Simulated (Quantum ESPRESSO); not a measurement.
HfN: single-point calculation (part 2 of 2)

HfN (Fm-3m, 2 atoms in the cell); Kohn-Sham DFT of a periodic cell, PBE, DFT+U, SSSP 1.3 efficiency PBE, no spin polarisation (Quantum ESPRESSO 7.5); cutoff 816.34 eV, 10×10×10 k-mesh, fermi-dirac of 0.05 eV. The structure derives from an entry of the Crystallography Open Database.

### Log, continued
```
          k = 0.1414-0.0000 0.0000 (  1231 PWs)   bands (ev):

   -43.8402 -12.3297 -12.2631 -12.2631   1.5396  14.2029  15.3992  15.3992
    17.9091  19.2928  19.2928  20.8581  20.8660  22.7288  29.3866  40.4656
    40.4656  42.1938

          k = 0.2121 0.0707-0.0707 (  1221 PWs)   bands (ev):

   -43.8315 -12.5208 -12.2964 -12.2785   1.9700  13.0290  14.5778  14.7880
    17.9122  20.0245  20.1252  21.7425  21.7823  24.4028  30.8605  37.3660
    38.2428  40.7732

          k = 0.2828 0.1414-0.1414 (  1223 PWs)   bands (ev):

   -43.8202 -12.7985 -12.3276 -12.3058   2.6356  11.8272  13.4868  13.8916
    18.5063  20.9625  21.1996  23.1900  23.5127  25.9695  32.1335  35.0214
    35.4809  38.6208

          k = 0.3536 0.2121-0.2121 (  1219 PWs)   bands (ev):

   -43.8096 -13.0442 -12.3449 -12.3439   3.3303  10.7427  12.7952  13.1259
    19.5404  22.0546  22.2865  24.1384  25.4065  27.1091  30.9939  33.0442
    34.0798  38.6548

          k =-0.2828-0.4243 0.4243 (  1212 PWs)   bands (ev):

   -43.8032 -13.1730 -12.3780 -12.3423   3.7759  10.0919  12.5756  12.6618
    20.9262  22.2511  22.6695  24.3821  27.0956  27.6381  30.2475  31.7799
    32.3973  40.0924

          k =-0.2121-0.3536 0.3536 (  1206 PWs)   bands (ev):

   -43.8043 -13.1454 -12.3941 -12.3207   3.7052  10.1920  12.5648  12.7741
    21.0637  21.9580  22.2202  24.4716  26.6787  27.6095  30.5343  32.1628
    32.6555  39.6942

          k =-0.1414-0.2828 0.2828 (  1216 PWs)   bands (ev):

   -43.8122 -12.9710 -12.3848 -12.2881   3.1621  11.0234  12.8484  13.3288
    19.9243  20.7252  22.2063  23.6159  25.4124  26.5976  31.4482  33.3379
    35.3502  37.9963

          k =-0.0707-0.2121 0.2121 (  1220 PWs)   bands (ev):

   -43.8233 -12.7089 -12.3505 -12.2566   2.4437  12.2970  13.4815  14.1385
    19.2286  19.5927  21.0684  22.0816  24.2436  24.8700  31.9466  34.6378
    38.0987  38.7831

          k = 0.0000-0.1414 0.1414 (  1233 PWs)   bands (ev):

   -43.8344 -12.4626 -12.2960 -12.2384   1.8187  13.7085  14.3587  14.9522
    18.8324  18.8746  19.8119  21.0542  22.7450  22.9973  30.2629  37.7288
    39.8531  42.1941

          k = 0.2828-0.0000 0.0000 (  1219 PWs)   bands (ev):

   -43.8285 -12.5634 -12.3431 -12.3431   2.1027  12.3795  14.9941  14.9941
    16.8369  21.0841  21.0841  21.3457  21.4956  25.8815  31.8624  37.3197
    37.3197  37.3327

          k = 0.3536 0.0707-0.0707 (  1228 PWs)   bands (ev):

   -43.8194 -12.7493 -12.3851 -12.3839   2.4324  11.8497  14.2548  14.5732
    16.9450  21.8769  21.9363  22.4451  22.4782  27.0736  33.0256  34.2497
    35.5601  37.4985

          k = 0.4243 0.1414-0.1414 (  1218 PWs)   bands (ev):

   -43.8049 -12.9493 -12.4432 -12.4069   2.8564  11.4511  13.2990  13.8637
    17.7575  22.7585  22.8393  23.7859  23.9987  27.6898  30.7018  33.6809
    34.5987  38.8118

          k =-0.2121-0.4950 0.4950 (  1217 PWs)   bands (ev):

   -43.7915 -13.0736 -12.5150 -12.4006   3.2392  11.0309  12.8751  13.2271
    19.0153  22.5545  23.0552  25.0590  25.8528  27.9105  29.3218  32.7394
    33.5597  40.1833

          k =-0.1414-0.4243 0.4243 (  1211 PWs)   bands (ev):

   -43.7879 -13.0847 -12.5660 -12.3686   3.4247  10.7411  12.8344  12.9653
    20.5803  21.5435  22.3021  24.8939  27.3506  27.8372  29.6915  32.2254
    33.3155  40.1450

          k =-0.0707-0.3536 0.3536 (  1205 PWs)   bands (ev):

   -43.7967 -12.9924 -12.5609 -12.3225   3.3011  10.8669  12.7495  13.3152
    20.5106  21.1511  22.0605  23.5314  26.7787  27.5754  30.5358  32.5023
    35.3524  39.8068

          k = 0.0000-0.2828 0.2828 (  1207 PWs)   bands (ev):

   -43.8113 -12.8481 -12.4795 -12.2795   2.9123  11.4398  12.9787  13.7712
    19.8593  20.1539  22.0353  22.5016  25.3991  26.5325  31.9623  32.8832
    37.9659  38.8543

          k = 0.4243 0.0000-0.0000 (  1226 PWs)   bands (ev):

   -43.8145 -12.8154 -12.4401 -12.4401   2.3400  11.9333  14.9000  14.9000
    15.8117  22.0067  22.5030  22.9258  22.9258  27.7939  32.5866  35.0243
    35.2418  35.2418

          k = 0.4950 0.0707-0.0707 (  1216 PWs)   bands (ev):

   -43.8018 -12.9287 -12.5040 -12.4725   2.4051  12.1527  14.1248  14.6269
    16.2696  22.8588  23.3608  23.5882  23.6213  27.9715  30.2095  34.3909
    34.6254  37.4657

          k =-0.1414-0.5657 0.5657 (  1214 PWs)   bands (ev):

   -43.7852 -12.9868 -12.6183 -12.4707   2.6291  12.2472  13.2986  14.0138
    17.3116  23.1409  23.6112  24.4611  24.9075  27.7870  29.0317  33.9191
    33.9656  39.2579

          k =-0.0707-0.4950 0.4950 (  1213 PWs)   bands (ev):

   -43.7755 -12.9598 -12.7464 -12.4355   2.9421  11.7540  13.1437  13.3944
    18.7664  22.2434  22.9391  24.8202  26.1848  28.3354  29.7803  32.1757
    34.4152  38.9598

          k =-0.0000-0.4243 0.4243 (  1208 PWs)   bands (ev):

   -43.7805 -12.9537 -12.7355 -12.3791   3.2135  11.1556  12.9453  13.2277
    20.5302  21.3520  21.9665  23.8827  27.4304  29.0491  29.7022  31.5511
    35.2160  38.4515

          k = 0.5657-0.0000 0.0000 (  1218 PWs)   bands (ev):

   -43.7963 -12.9860 -12.5172 -12.5172   2.1418  12.7390  15.0085  15.0085
    15.1226  22.6149  23.6881  24.0878  24.0878  27.6389  29.0597  34.7518
    34.7518  37.9720

          k =-0.0707-0.6364 0.6364 (  1213 PWs)   bands (ev):

   -43.7858 -13.0108 -12.5852 -12.5257   2.1637  13.1290  14.0255  14.7607
    15.9928  23.3250  23.9152  24.1563  24.5251  27.1370  28.4944  34.5477
    34.8322  39.1421

          k = 0.0000-0.5657 0.5657 (  1214 PWs)   bands (ev):

   -43.7758 -12.9568 -12.7227 -12.4951   2.4644  12.9098  13.2591  14.1099
    17.1703  23.1433  23.6756  24.6793  24.9037  27.3194  29.3389  33.3654
    35.0280  38.4243

          k =-0.7071 0.0000 0.0000 (  1234 PWs)   bands (ev):

   -43.7871 -13.0412 -12.5463 -12.5463   1.9906  13.3650  14.8828  15.0866
    15.0866  22.8698  24.3382  24.3927  24.3927  26.8841  27.8727  35.0451
    35.0451  39.2495

          k = 0.2828 0.1414 0.0000 (  1224 PWs)   bands (ev):

   -43.8233 -12.6780 -12.3811 -12.2914   2.3732  12.1563  13.9540  14.4005
    17.9479  20.7461  21.3698  21.6103  23.2263  25.9275  32.3018  34.4184
    37.6829  38.9275

          k = 0.3536 0.2121-0.0707 (  1222 PWs)   bands (ev):

   -43.8105 -12.8870 -12.4516 -12.3203   2.8930  11.3941  13.1854  13.7586
    18.5777  21.5020  22.3915  22.8227  24.7147  27.1067  31.6363  33.3028
    36.0972  38.6520

          k =-0.2828-0.4243 0.5657 (  1218 PWs)   bands (ev):

   -43.7975 -13.0583 -12.4871 -12.3571   3.3408  10.7997  12.7821  13.1814
    19.5879  22.2864  22.4333  24.3207  26.1415  27.7629  30.1437  32.5138
    34.0937  40.0602

          k =-0.2121-0.3536 0.4950 (  1212 PWs)   bands (ev):

   -43.7918 -13.1230 -12.4962 -12.3748   3.5213  10.5610  12.8143  12.8167
    20.7522  21.2256  22.9346  25.1421  26.9859  27.7044  29.7398  32.4982
    32.5444  40.3763

          k = 0.4243 0.1414-0.0000 (  1224 PWs)   bands (ev):

   -43.8082 -12.8703 -12.4844 -12.4031   2.6028  11.7419  13.9523  14.0982
    17.1559  22.3682  22.7166  23.0357  23.7648  27.7816  31.3973  33.7068
    35.7486  37.0862

          k =-0.2121-0.4950 0.6364 (  1216 PWs)   bands (ev):

   -43.7916 -12.9722 -12.5693 -12.4394   2.8373  11.7176  13.2577  13.6829
    17.9888  22.6126  23.3131  23.6764  25.4440  28.1204  29.6178  33.0860
    34.7524  38.9321

          k =-0.1414-0.4243 0.5657 (  1212 PWs)   bands (ev):

   -43.7795 -13.0116 -12.6446 -12.4473   3.0570  11.5055  13.0454  13.2818
    19.2051  21.5026  23.5051  24.9215  26.0481  28.5717  29.3599  32.6987
    33.6519  39.6315

          k =-0.0707-0.3536 0.4950 (  1212 PWs)   bands (ev):

   -43.7807 -12.9914 -12.6731 -12.4127   3.1676  11.2631  12.9870  13.2079
    20.2380  20.8097  22.9886  24.2283  26.8566  28.9321  29.5888  31.9708
    34.4150  39.1268

          k = 0.0000-0.2828 0.4243 (  1220 PWs)   bands (ev):

   -43.7944 -12.9491 -12.5986 -12.3600   3.1055  11.2108  12.9559  13.4678
    19.2916  22.1252  22.2238  23.2258  26.3381  27.9629  30.3224  32.6192
    35.7492  38.7905

          k =-0.1414-0.5657 0.7071 (  1221 PWs)   bands (ev):

   -43.7891 -12.9749 -12.5664 -12.5171   2.3907  12.5836  13.9575  14.0890
    16.7297  23.0917  23.4572  24.0273  24.7185  27.7350  29.1348  33.8403
    34.7746  38.6851

          k =-0.0707-0.4950 0.6364 (  1203 PWs)   bands (ev):

   -43.7756 -12.9511 -12.6873 -12.5266   2.5699  12.6937  13.2904  13.7510
    17.7176  22.3286  24.1047  24.1747  25.3562  27.8184  29.5226  33.1485
    34.6665  39.0191

          k = 0.0000-0.4243 0.5657 (  1203 PWs)   bands (ev):

   -43.7713 -12.8537 -12.8422 -12.4809   2.8696  11.9972  13.2127  13.3663
    19.0873  21.2286  23.6570  24.5051  25.7797  28.8927  30.6913  31.3877
    34.7673  38.3698

          k =-0.7071 0.1414 0.0000 (  1210 PWs)   bands (ev):

   -43.7799 -12.9987 -12.5973 -12.5682   2.2330  13.3073  13.9099  14.0801
    16.6196  23.3035  23.5364  24.3985  24.9469  27.0659  28.7232  34.1558
    35.0645  38.8473

          k =-0.1414-0.4243 0.7071 (  1219 PWs)   bands (ev):

   -43.7764 -12.9365 -12.6925 -12.5034   2.8413  12.0255  13.2262  13.3803
    18.8655  21.3933  23.8627  23.8878  26.0512  28.6854  29.8798  32.2775
    34.6224  38.9152

          k =-0.0707-0.3536 0.6364 (  1212 PWs)   bands (ev):

   -43.7696 -12.8879 -12.7626 -12.5405   2.8471  12.1358  13.2153  13.2970
    19.9632  20.0483  24.1187  24.5062  25.3470  29.3013  30.5465  31.7870
    34.2696  38.9965

          k =-0.7071 0.2828 0.0000 (  1212 PWs)   bands (ev):

   -43.7685 -12.8818 -12.7278 -12.6028   2.6620  12.7415  13.2360  13.3701
    18.7327  21.1091  24.1670  24.4078  25.1112  28.7887  30.4100  32.3468
    34.6025  38.6159

     the Fermi energy is    18.8154 ev

!    total energy              =    -132.99599255 Ry
     estimated scf accuracy    <          1.1E-11 Ry
     smearing contrib. (-TS)   =      -0.00047095 Ry
     internal energy E=F+TS    =    -132.99552160 Ry

     The total energy is F=E-TS. E is the sum of the following terms:
     one-electron contribution =      -6.45497313 Ry
     hartree contribution      =      13.59171889 Ry
     xc contribution           =     -34.19307328 Ry
     ewald contribution        =    -106.21187537 Ry
     Hubbard energy            =       0.27268129 Ry

     convergence has been achieved in  11 iterations

     Forces acting on atoms (cartesian axes, Ry/au):

     atom    1 type  1   force =    -0.00000000    0.00000000   -0.00000000
     atom    2 type  2   force =     0.00000000   -0.00000000    0.00000000

     Total force =     0.000000     Total SCF correction =     0.000000

     Computing stress (Cartesian axis) and pressure

          total   stress  (Ry/bohr**3)                   (kbar)     P=       29.71
   0.00020194  -0.00000000  -0.00000000           29.71       -0.00       -0.00
  -0.00000000   0.00020194  -0.00000000           -0.00       29.71       -0.00
  -0.00000000  -0.00000000   0.00020194           -0.00       -0.00       29.71

=------------------------------------------------------------------------------=
   JOB DONE.
=------------------------------------------------------------------------------=
```

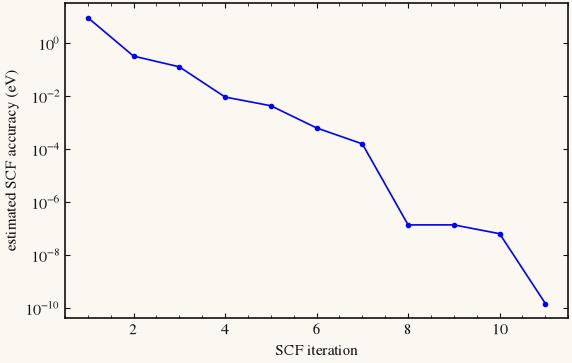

Figure 1. Convergence of the self-consistent field: estimated SCF accuracy against the iteration. The field takes 11 iterations in all.

This output came from the following input.

### The input
```
&CONTROL
  calculation = 'scf'
  prefix = 'pwscf'
  outdir = './tmp'
  pseudo_dir = './pseudo'
  tprnfor = .true.
  tstress = .true.
  disk_io = 'nowf'
/
&SYSTEM
  ibrav = 0
  A = 3.1904658
  nat = 2
  ntyp = 2
  ecutwfc = 60
  ecutrho = 480
  nbnd = 18
  occupations = 'smearing'
  smearing = 'fd'
  degauss = 0.00367493
/
&ELECTRONS
  conv_thr = 4d-10
  electron_maxstep = 120
  mixing_beta = 0.3
/
ATOMIC_SPECIES
Hf   178.4900 Hf-sp.oncvpsp.upf
N     14.0070 N.pbe-n-radius_5.UPF
CELL_PARAMETERS alat
   0.0000000000    0.7071067805    0.7071067805
   0.7071067805    0.0000000000    0.7071067805
   0.7071067805    0.7071067805    0.0000000000
ATOMIC_POSITIONS alat
Hf     0.0000000000    0.0000000000    0.0000000000
N      0.7071067805    0.7071067805    0.7071067805
K_POINTS automatic
10 10 10 0 0 0
HUBBARD {atomic}
U Hf-5d 3.0
```

Command:
```bash
OMP_NUM_THREADS=1 pw.x -in pw.in > pw.out
```

### Summary

```json
{"quantity": "outcome", "value": "converged"}
{"quantity": "space group (tolerance 0.01 Å)", "value": "Fm-3m (225)"}
{"quantity": "electrons treated", "value": "17"}
{"quantity": "free energy", "value": "−1809.5027 eV"}
{"quantity": "Fermi energy", "value": "18.815 eV"}
{"quantity": "gap on the k-point mesh", "value": "none (metallic)"}
{"quantity": "pressure", "value": "2.97 GPa"}
{"quantity": "largest force (length of the vector)", "value": "under 0.001 eV/Å"}
{"quantity": "hardware", "value": "1 thread of Arm Neoverse V1, 24 GiB of memory available, shared host"}
{"quantity": "wall time", "value": "21 s"}
{"quantity": "peak memory", "value": "0.1 GiB"}
```

### Remarks

Spin–orbit coupling is left out, which matters for Hf. The cell holds an odd number of electrons but the run has no spin polarisation.
